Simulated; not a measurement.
**Single-point calculation of TiCdO3 (part 1 of 2)**

- system: TiCdO3 (5 atoms in the cell)
- method: DFT PBE+U, scalar-relativistic, plane waves, PAW, Ueff = 4 eV on Ti d, spin-polarised

The structure derives from an entry of the Crystallography Open Database. It belongs to a series of runs on one base structure; here: volume fm: 0.96 V/V0. Figures and captions count atoms from 1; the log counts them from 0 in places.

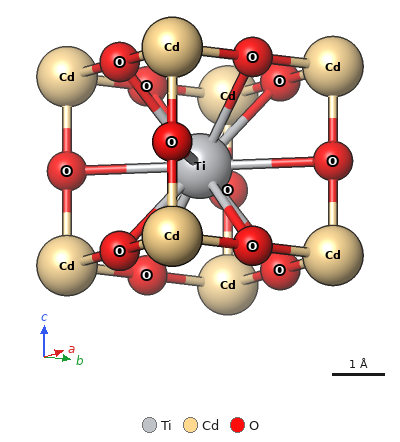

Fig. 1: The structure as given in the input (ball-and-stick view of the cell of the calculation, seen at an oblique angle).

### The input
```yaml
crystal:
  lattice:
    - [3.6993181115, 0.0, 0.0]
    - [0.0, 3.6993181115, 0.0]
    - [0.0, 0.0, 3.6993181115]
  atoms:
    - { symbol: Ti, position: [0.5, 0.5, 0.5], spin: 1.0 }
    - { symbol: Cd, position: [0.0, 0.0, 0.0] }
    - { symbol: O, position: [0.0, 0.0, 0.5] }
    - { symbol: O, position: [0.5, 0.0, 0.0] }
    - { symbol: O, position: [0.0, 0.5, 0.0] }
basis:
  ecutwfc: 420
kpoints:
  mp_grid: { grid: [10, 10, 10] }
hamiltonian:
  xc: pbe
  hubbard: { sites: [{ species: Ti, l: d, u_eff: 4.0 }] }
scf:
  occupations: { method: gaussian, width: 0.1 }
output:
  forces: true
  stress: true
  eigenvalues: true
  populations: true
  write_density: true
  write_potential: true
  elf: true
  volumetric_format: npy
magnetization:
  spin_polarized: true
```

Command:
```bash
dft run input.yaml --threads 1 --pin off --max-ram 2560MiB --backend cpu --events-out ev --progress --plain --runs-dir out
```

### The program's output
```
Ti: projections on atomic orbitals take those of the free atom [Ne] 3s2 3p6 3d2 4s2, of charge +0.00 (hamiltonian.pseudopotentials.projection_atoms); the dataset's partial waves leave at most 4.1e-7 of an orbital's norm unspanned inside its sphere
Cd: projections on atomic orbitals take those of the free atom [Ar 3d10] 4s2 4p6 4d10 5s2, of charge +0.00 (hamiltonian.pseudopotentials.projection_atoms); the dataset's partial waves leave at most 1.3e-5 of an orbital's norm unspanned inside its sphere
O: projections on atomic orbitals take those of the free atom [He] 2s2 2p4, of charge +0.00 (hamiltonian.pseudopotentials.projection_atoms); the dataset's partial waves leave at most 1.9e-8 of an orbital's norm unspanned inside its sphere
Engine: dft, aarch64-unknown-linux-gnu
Pseudopotentials: kind: paw
Pseudopotential: Ti, paw, valence charge 12, recommended cutoff 420 eV (normal), Ti.paw
Pseudopotential: Cd, paw, valence charge 20, recommended cutoff 420 eV (normal), Cd.paw
Pseudopotential: O, paw, valence charge 6, recommended cutoff 420 eV (normal), O.paw
Functional definition: PBE
  parameter kappa = 0.804
  parameter beta = 0.06672455060314922
  exchange = pbe_x(kappa = kappa, mu = beta*pi^2/3)
  correlation = pbe_c(beta = beta)
Crystal: 5 atoms, lattice volume = 50.625 Å³
Basis set: ecut = 420 eV, 1021 PW (Γ), exchange–correlation on 50×50×50 points (8 copies of the dense FFT grid, shifted against one another)
Bands: 31, of which v1, the nominal top of the filled ones, is band 25 counted from 1 (24 counted from 0)
Symmetry: 48 space group operations
Space group: Pm-3m (ITA 221), of the structure as read, at distance tolerance 3.7e-5 Å
Magnetic group: BNS 221.92 (UNI 1594), of the structure as read, at distance tolerance 3.7e-5 Å
k-points: 56 of 1000
Non-local potential: Ti, projectors of the file, l = 0: 3, l = 1: 2, l = 2: 3, l = 3: 1
Non-local potential: Cd, projectors of the file, l = 0: 3, l = 1: 2, l = 2: 2, l = 3: 1
Non-local potential: O, projectors of the file, l = 0: 2, l = 1: 2, l = 2: 1
PAW form: soft (Blöchl's): semilocal exchange-correlation on the pseudo side does not see the compensation charge
PAW one-centre angular grid: Ti, 590 points (default); XC on 64 Gauss nodes
PAW one-centre angular grid: Cd, 590 points (default); XC on 64 Gauss nodes
PAW one-centre angular grid: O, 110 points (default); XC on 64 Gauss nodes
Initial density: superposition of atomic densities (chi_scale 0.1, normalization cell, long waves kept (reshape's long-wave potential 0.00 eV rms))
Starting moments: Σ|m| = 1 μB on 1 of 5 sites
Initial wavefunctions: pseudopotential atomic-orbital guess
Functional: x = pbe(κ = 0.804, μ = 0.2195149727645171), c = pbe(β = 0.06672455060314922)
SCF iter   1: F=—  HF=-12444.721284 eV  |F-HF|=—  |Δ(HF+E_count)|=         —  Δρ=4.11e-2 (↑3.55e-2 ↓4.11e-2)  dr2=2.68e0  dr2_m=3.14e-2  M=1.048 μB ∫|m|=1.325 μB  β_m=1.00  ethr=3.10e-3  ⟨swp⟩=5.1  Hψ=11403  notcnv=0
preconditioner: auto → Kerker (q_TF=auto, 2.723 Å⁻¹)  [metal: Δε(μ)=0.009 eV  Ē_g=10.559 eV  σ=0.100 eV  W_gap=0.05  n_scr=18 (ndim 8)  ℏωp=30.4 eV  f_vac=0.000  D(μ)=5.77/eV (n_scr^D=80)]
spin=Collinear: Kerker preconditioning applied to the charge; magnetization (m = ρ↑ − ρ↓) channel mixes plain (no charge-response kernel on spin).
SCF iter   2: F=—  HF=-12444.559069 eV  |F-HF|=—  |Δ(HF+E_count)|=   1.62e-1  Δρ=4.22e-2 (↑4.22e-2 ↓2.01e-2)  dr2=1.01e0  dr2_m=1.86e-1  M=1.530 μB ∫|m|=1.929 μB  β_m=1.00  ethr=3.10e-3  ⟨swp⟩=2.1  Hψ=5964  notcnv=0  defer=60
SCF iter   3: F=—  HF=-12444.634399 eV  |F-HF|=—  |Δ(HF+E_count)|=   7.53e-2  Δρ=2.68e-2 (↑2.68e-2 ↓1.70e-2)  dr2=4.39e-1  dr2_m=3.60e-2  M=1.521 μB ∫|m|=1.945 μB  β_m=1.00  ethr=2.01e-3  ⟨swp⟩=2.0  Hψ=4121  notcnv=0  defer=60
SCF iter   4: F=—  HF=-12445.046050 eV  |F-HF|=—  |Δ(HF+E_count)|=   4.12e-1  Δρ=1.63e-2 (↑1.63e-2 ↓6.93e-3)  dr2=1.19e-1  dr2_m=1.89e-2  M=1.493 μB ∫|m|=1.817 μB  β_m=0.30  ethr=8.78e-4  ⟨swp⟩=2.6  Hψ=7026  notcnv=0  defer=60
SCF iter   5: F=—  HF=-12445.376486 eV  |F-HF|=—  |Δ(HF+E_count)|=   3.30e-1  Δρ=1.30e-2 (↑1.30e-2 ↓4.67e-3)  dr2=6.21e-2  dr2_m=1.59e-2  M=1.577 μB ∫|m|=1.902 μB  β_m=1.00  ethr=2.37e-4  ⟨swp⟩=2.3  Hψ=5283  notcnv=0  defer=70
SCF iter   6: F=—  HF=-12445.612869 eV  |F-HF|=—  |Δ(HF+E_count)|=   2.36e-1  Δρ=9.94e-3 (↑9.94e-3 ↓5.21e-3)  dr2=1.27e-1  dr2_m=7.13e-3  M=1.671 μB ∫|m|=1.951 μB  β_m=1.00  ethr=1.24e-4  ⟨swp⟩=2.0  Hψ=6420  notcnv=0  defer=80
SCF iter   7: F=—  HF=-12445.754764 eV  |F-HF|=—  |Δ(HF+E_count)|=   1.42e-1  Δρ=6.89e-3 (↑6.89e-3 ↓5.05e-3)  dr2=1.07e-1  dr2_m=2.01e-3  M=1.724 μB ∫|m|=1.947 μB  β_m=1.00  ethr=1.24e-4  ⟨swp⟩=2.0  Hψ=4326  notcnv=0  defer=81
SCF iter   8: F=—  HF=-12445.850295 eV  |F-HF|=—  |Δ(HF+E_count)|=   9.55e-2  Δρ=8.33e-3 (↑8.33e-3 ↓5.72e-3)  dr2=1.50e-1  dr2_m=2.53e-3  M=1.778 μB ∫|m|=1.954 μB  β_m=1.00  ethr=1.24e-4  ⟨swp⟩=1.5  Hψ=3658  notcnv=0  defer=81
SCF iter   9: F=—  HF=-12445.977020 eV  |F-HF|=—  |Δ(HF+E_count)|=   1.27e-1  Δρ=2.06e-2 (↑2.06e-2 ↓1.17e-2)  dr2=7.02e-1  dr2_m=1.92e-2  M=1.934 μB ∫|m|=2.019 μB  β_m=1.00  ethr=1.24e-4  ⟨swp⟩=2.1  Hψ=4526  notcnv=0  defer=81
SCF iter  10: F=—  HF=-12445.944927 eV  |F-HF|=—  |Δ(HF+E_count)|=   3.21e-2  Δρ=9.57e-3 (↑9.22e-3 ↓9.57e-3)  dr2=2.71e-1  dr2_m=8.19e-4  M=1.878 μB ∫|m|=1.975 μB  β_m=1.00  ethr=1.24e-4  ⟨swp⟩=2.3  Hψ=5682  notcnv=0  defer=86
SCF iter  11: F=—  HF=-12445.924601 eV  |F-HF|=—  |Δ(HF+E_count)|=   2.03e-2  Δρ=5.53e-3 (↑5.53e-3 ↓3.48e-3)  dr2=3.99e-3  dr2_m=8.75e-3  M=1.727 μB ∫|m|=1.900 μB  β_m=0.30  ethr=1.24e-4  ⟨swp⟩=2.2  Hψ=6431  notcnv=0  defer=89
SCF iter  12: F=—  HF=-12445.934751 eV  |F-HF|=—  |Δ(HF+E_count)|=   1.02e-2  Δρ=7.35e-3 (↑7.35e-3 ↓3.19e-3)  dr2=3.34e-2  dr2_m=8.62e-3  M=1.686 μB ∫|m|=1.885 μB  β_m=0.30  ethr=7.98e-6  ⟨swp⟩=2.7  Hψ=6331  notcnv=0  defer=91
SCF iter  13: F=—  HF=-12445.962629 eV  |F-HF|=—  |Δ(HF+E_count)|=   2.79e-2  Δρ=1.13e-2 (↑1.13e-2 ↓6.64e-3)  dr2=2.11e-1  dr2_m=5.70e-3  M=1.873 μB ∫|m|=1.965 μB  β_m=1.00  ethr=7.98e-6  ⟨swp⟩=2.9  Hψ=7040  notcnv=0  defer=91
SCF iter  14: F=—  HF=-12445.933439 eV  |F-HF|=—  |Δ(HF+E_count)|=   2.92e-2  Δρ=3.34e-3 (↑2.64e-3 ↓3.34e-3)  dr2=9.97e-4  dr2_m=4.06e-3  M=1.766 μB ∫|m|=1.909 μB  β_m=0.30  ethr=7.98e-6  ⟨swp⟩=2.1  Hψ=7094  notcnv=0  defer=91
SCF iter  15: F=—  HF=-12445.934884 eV  |F-HF|=—  |Δ(HF+E_count)|=   1.45e-3  Δρ=2.93e-3 (↑2.93e-3 ↓2.26e-3)  dr2=5.64e-4  dr2_m=3.08e-3  M=1.751 μB ∫|m|=1.901 μB  β_m=0.30  ethr=1.99e-6  ⟨swp⟩=2.0  Hψ=5343  notcnv=0  defer=91
Mixer restart at iter 15: flushing history
spin-set hold released at iteration 15 (site moments' squared step at or under half its running peak, from the soft ceiling on): the magnetisation degrees of freedom join the quasi-Newton model from the next iteration; the mixer history was flushed
SCF iter  16: F=—  HF=-12445.935631 eV  |F-HF|=—  |Δ(HF+E_count)|=   7.46e-4  Δρ=1.99e-3 (↑1.99e-3 ↓1.57e-3)  dr2=2.45e-4  dr2_m=1.45e-3  M=1.753 μB ∫|m|=1.902 μB  β_m=0.62  ethr=1.13e-6  ⟨swp⟩=1.0  Hψ=3371  notcnv=0  defer=91
SCF iter  17: F=—  HF=-12445.936370 eV  |F-HF|=—  |Δ(HF+E_count)|=   7.39e-4  Δρ=6.74e-5 (↑6.51e-5 ↓6.74e-5)  dr2=5.04e-6  dr2_m=7.46e-7  M=1.757 μB ∫|m|=1.903 μB  β_m=0.72  ethr=4.90e-7  ⟨swp⟩=2.2  Hψ=5111  notcnv=0  defer=91
SCF iter  18: F=—  HF=-12445.936376 eV  |F-HF|=—  |Δ(HF+E_count)|=   6.25e-6  Δρ=8.14e-5 (↑8.14e-5 ↓4.78e-5)  dr2=3.82e-6  dr2_m=8.48e-7  M=1.758 μB ∫|m|=1.903 μB  β_m=0.86  ethr=1.01e-8  ⟨swp⟩=1.9  Hψ=4074  notcnv=0  defer=91
SCF iter  19: F=—  HF=-12445.936377 eV  |F-HF|=—  |Δ(HF+E_count)|=   6.99e-7  Δρ=1.18e-5 (↑1.18e-5 ↓1.01e-5)  dr2=2.02e-7  dr2_m=8.60e-9  M=1.758 μB ∫|m|=1.903 μB  β_m=0.93  ethr=7.64e-9  ⟨swp⟩=2.0  Hψ=5423  notcnv=0  defer=91
SCF iter  20: F=-12445.936377 eV  HF=-12445.936377 eV  |F-HF|=3.16e-8  |Δ(HF+E_count)|=   3.30e-8  Δρ=6.71e-6 (↑6.38e-6 ↓6.71e-6)  dr2=6.28e-8  dr2_m=3.55e-10  M=1.758 μB ∫|m|=1.903 μB  ethr=2.00e-10  ⟨swp⟩=11.2  Hψ=20530  notcnv=0
SCF 1 converged in 20 iterations: F = -12445.936377 eV  dr2 = 6.28e-8
  greatest PAW one-centre occupation: 1.000 electrons in one spin orbital (limit 2), on the Cd atom at site 1 (counted from 0), in its partial waves of l = 0
Symmetry: 16 space group operations
k-points: 126 of 1000
Initial density: read from a saved state, or passed on in memory by an earlier SCF of this step, an earlier step, the calling program or the single point that the run made first
Starting moments: Σ|m| = 1 μB on 1 of 5 sites; this step starts from the density that it was given
Initial wavefunctions: those read from a saved state, or passed on in memory by an earlier step or the calling program
iter 1 solved again at ethr=1.26e-10 eV; its pass at ethr=2.00e-6 eV (dr2=6.28e-8 eV) is discarded
```

Time and hardware: the PBE+U single point behind this (5 atoms in its input) took 4.8 min of wall time on one thread of Arm Neoverse V1, with a peak memory of 1.6 GiB. The host was shared with other jobs. The program was a development build.
